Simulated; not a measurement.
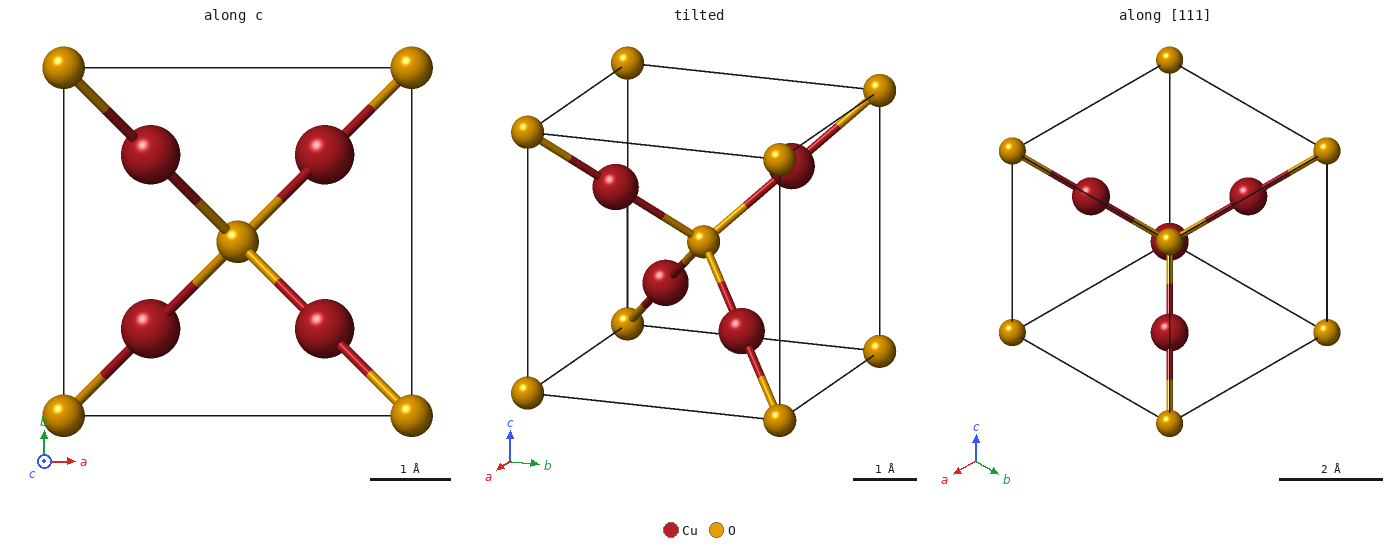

We look at a ball-and-stick model of the crystal along the c axis, slightly off an axis and along [111]. The conventional unit cell is drawn as a box.

Unit-cell dimensions: a = 4.35 Å, b = 4.35 Å, c = 4.35 Å, α = 90.00°, β = 90.00°, γ = 90.00°.

Connected in the drawing: Cu–O up to 2.37 Å (cut-off distances).

### Determine the stoichiometry.

Cu2O. The cell holds 4 Cu, 2 O, counting shared atoms by their share.

### Name the space group.

Pn-3m (No. 224), with Cu on 4b and O on 2a.

### Which prototype does it follow?

Cuprite (Cu₂O) type.

### What lies around O?

Four Cu in a tetrahedral arrangement at about 1.9 Å.

### Which atoms are bonded to Cu?

Each Cu has two O in a linear arrangement at about 1.9 Å.

### What is the topology of the bonding, in broad terms?

The bonds build a three-dimensional framework.

The structure comes from a structure as deposited in the Crystallography Open Database. The cell was then strained or its atoms displaced on purpose. The atoms were relaxed in a fixed cell with DFT, PBE, plane-wave PAW, scalar-relativistic, frozen cores.

Run time: the run behind this (6 atoms in its input) took 15 s on one thread of Intel Xeon at 2.5 GHz (Skylake/Cascade Lake), with a peak memory of 0.41 GiB. The command was `dft run input.yaml --threads 1 --pin off --max-ram 3072MiB --backend cpu --events-out ev --progress --plain --runs-dir out`. The host was shared, and the program was a development build.
